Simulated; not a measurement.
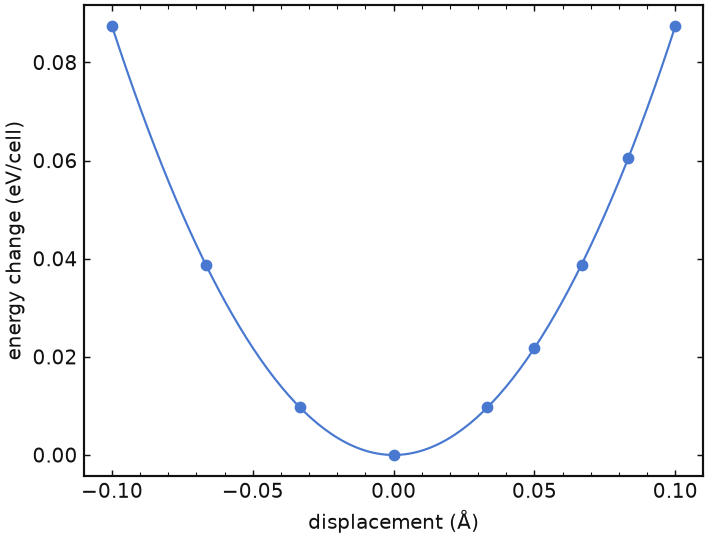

The picture above shows the energy change against displacement.

How it was computed, with an electronic-structure code: one atom of a crystal moved along a line, all else fixed, by plane-wave density functional theory with PAW datasets, free energies less that of the undisturbed cell, pressure positive in compression; scalar-relativistic. Level: PBEsol, no spin polarisation.

> For which of these solids was it computed?
A. MgO₂, R-3m (No. 166), 10.4 Å³/atom, direction [0.0, 0.0, 1.0], moved atom 5
B. Si₂Mo, P6_222 (No. 180), 13.2 Å³/atom, direction [0.70711, -0.70711, 0.0], moved atom 7
C. Pt, Fm-3m (No. 225), 15.0 Å³/atom, direction [0.0, 0.0, 1.0], moved atom 1

B, Si₂Mo: energy change from 0.0000 eV/cell to 0.0874 eV/cell. The others give: MgO₂, energy change from 0.00 eV/cell to 1.83 eV/cell; Pt, energy change from 0.0000 eV/cell to 0.6130 eV/cell.

For MgO₂, limits of the calculation: reference crystal is not relaxed.

Cost: 20 of the runs behind this (PBEsol single point; inputs of 8 to 12 atoms) took 18 s to 4.1 min of wall time each (median 27 s), on 1 to 2 threads of Intel Xeon Platinum 8375C (Ice Lake) or Intel Xeon at 2.5 GHz (Skylake/Cascade Lake). The hosts were shared with other jobs. The program was a development build.
